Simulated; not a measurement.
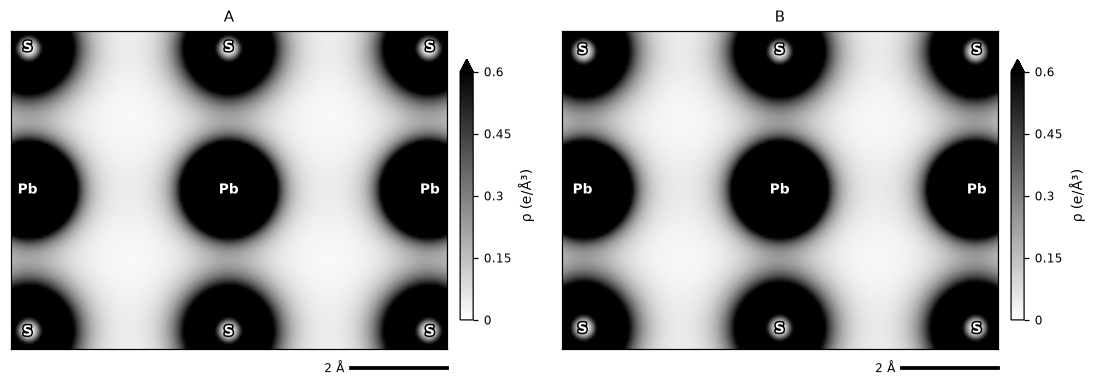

PbS. The valence charge density (pseudo) of two cells that differ in size, on the (011̄) plane of each (indices in the axes of the calculation cell), at one length scale and on one colour scale: A has 26.6 Å³ an atom and B 25.0.

Level of theory: Kohn-Sham DFT of a periodic cell, B3LYP, built-in PAW.

Core electrons are frozen (PAW), and the valence fields are smoothed inside the atomic spheres.

The larger cell:

```
Pb S
1.0
     0.00000    2.98539    2.98539
     2.98539    0.00000    2.98539
     2.98539    2.98539    0.00000
Pb S
1 1
Cartesian
  0.0000 0.0000 0.0000
  2.9854 2.9854 2.9854
```

The smaller cell: a = 4.138 Å, b = 4.138 Å, c = 4.138 Å, α = 60.00°, β = 60.00°, γ = 60.00°.

What changes from the larger cell to the smaller?

From the larger cell to the smaller, the shortest Pb–S contact goes from 2.99 to 2.93 Å, and the density at its midpoint from 0.21 to 0.24 e/Å³; the pressure goes from 3.2 to 8 GPa; the Kohn–Sham gap goes from 1.4 eV to 1.2 eV.

Of two timed runs behind this (B3LYP single point; inputs of 2 atoms), the shorter took 8.6 s of wall time and the longer 9.1 s, on 2 threads of Arm Neoverse V1. The hosts were shared, so the times are rough. The program was a development build.
